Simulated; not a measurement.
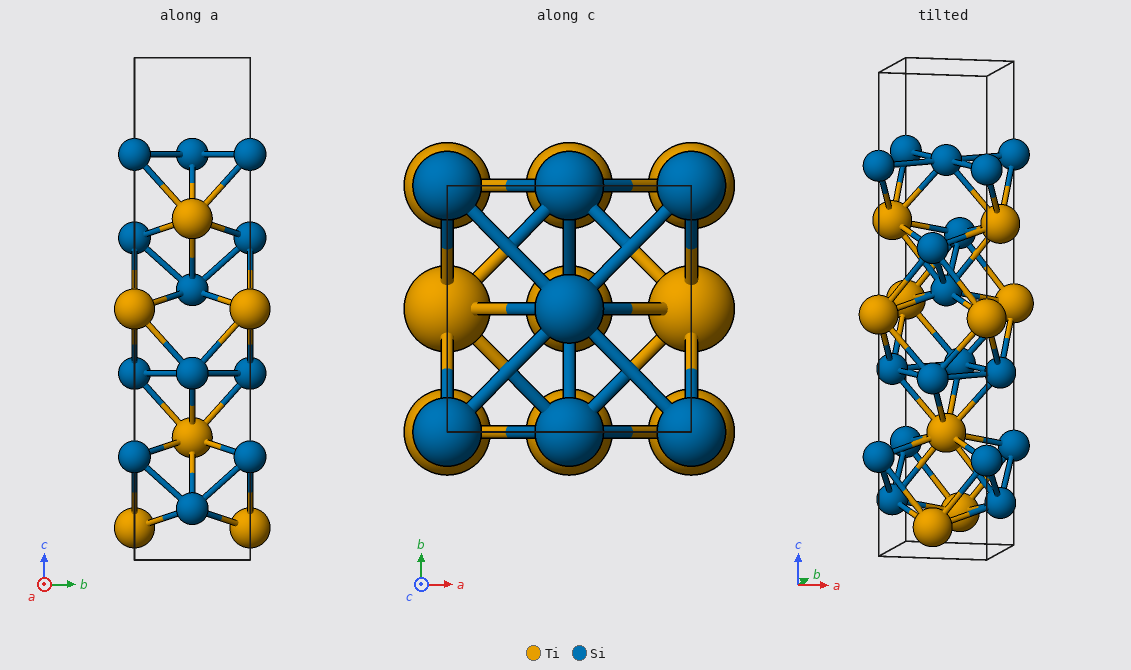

The image is a ball-and-stick drawing of a crystal, viewed along the a axis, along the c axis and slightly off an axis. The edges of the conventional unit cell are marked. Cell: a = 3.548 Å, b = 3.579 Å, c = 15.561 Å, α = 90.00°, β = 90.00°, γ = 90.00°.

What is this?

Chemical formula TiSi₂. The symmetry is that of Pmm2 (No. 25), on a primitive orthorhombic lattice. In the cell are 4 Ti, 8 Si, which makes 4 formula units. The coordination, counted out to bonding distance, is Ti 6 to 10 (mean 9.0) and Si 6 to 8 (mean 7.5). Some metal-metal contacts may not be counted.

The structure was taken from a structure listed in the Materials Project. The crystal was then opened or pressed together across a cut. It went into a calculation with the program.

At this level of theory the cell isn't at rest (forces up to 0.7 eV/Å), so its distances can differ from those at equilibrium, the more so the softer the solid.

The PBE single point behind this (12 atoms in its input) took 3.2 min on 2 threads of Intel Xeon at 2.5 GHz (Skylake/Cascade Lake), with a peak memory of 1.2 GiB. The host was shared, so the time is rough. The program was a development build.
